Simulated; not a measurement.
System: InGa$_{3}$N$_{4}$.

Space group P3m1. The cell comes from a database of computed structures, not from a measurement.

```
In Ga N
1.0
     3.30561    0.00000    0.00000
    -1.65280    2.86274    0.00000
     0.00000    0.00000   10.82516
In Ga N
1 3 4
Direct
  0.00000 0.00000 0.99853
  0.66667 0.33333 0.25949
  0.66667 0.33333 0.73801
  0.00000 0.00000 0.49822
  0.66667 0.33333 0.07996
  0.66667 0.33333 0.55597
  0.00000 0.00000 0.31644
  0.00000 0.00000 0.79518
```

Computed with an electronic-structure code, DFT PBE, scalar-relativistic, plane waves, PAW.

### Which states lie at the band edges, or at the Fermi level if it is a metal?

It is gapped, with a Kohn–Sham gap of 0.59 eV on the k-point mesh. The top of the valence band: N 2p (90 %) by Löwdin projection on a minimal orbital set; in space N about 85 %, In about 10 % and Ga little. The bottom of the conduction band: N 2s (35 %), Ga 4s (30 %) and N 2p (20 %) by Löwdin projection on a minimal orbital set; in space N about 65 %, Ga about 25 % and In about 15 %.

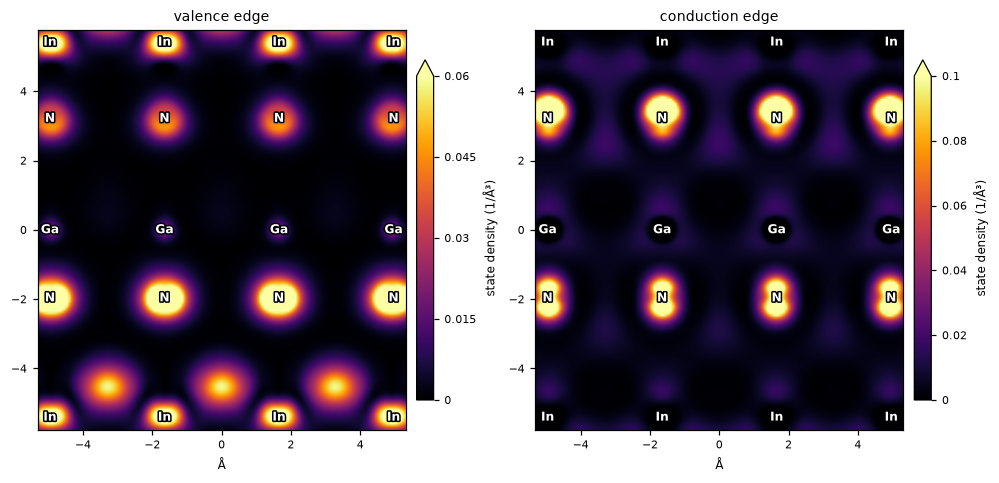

Computed densities of these states (windows −0.6 to 0.0 eV and +0.6 to +1.2 eV about the valence-band maximum) on the (010) plane of the conventional cell.

In a PAW calculation such maps are meaningful between the atoms, not at the nuclei.

Run time: 9 s on 2 threads of Intel(R) Xeon(R) Platinum 8259CL CPU @ 2.50GHz (Skylake/Cascade Lake) (shared host), peak memory 0.56 GiB.
